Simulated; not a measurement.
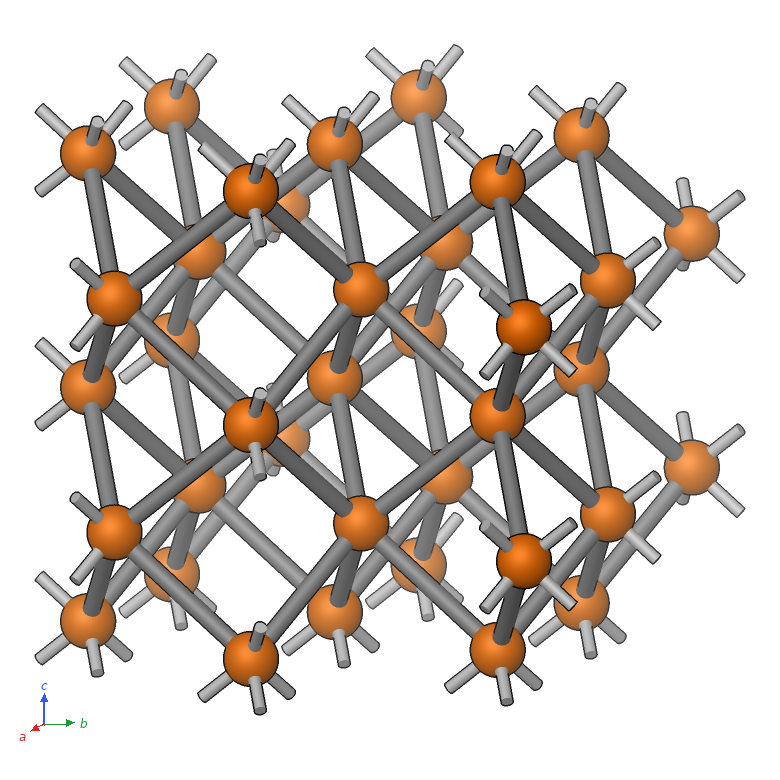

A cut-out of a periodic net derived from a crystal structure. Nodes are coloured by topological kind. Edges to nodes outside the piece are drawn as stubs.

Q: Describe the net.

A: A uninodal 6-connected, three-periodic net. It is the acs net, known from WC.

Q: Give point symbol and coordination sequence.

A: 4^9.6^6, sequence 6, 20, 42, 74, 114, 164.

Where the net comes from. System N (space group P6_3/mmc, No. 194); source of the atomic positions: coordinates from a relaxation with DFT PBE, scalar-relativistic, plane waves, PAW. Bonds are taken as N–N below 2.2 Å; no other contact counts. Simplification: prune 0- and 1-connected atoms, fold 2-connected ones into links. N is a 6-connected node.

Cost: the PBE cell relaxation behind this (6 atoms in its input) needed 33 s of wall time on one thread of Arm Neoverse V1, with a peak memory of 0.4 GiB. The host was shared, and the program was a development build.
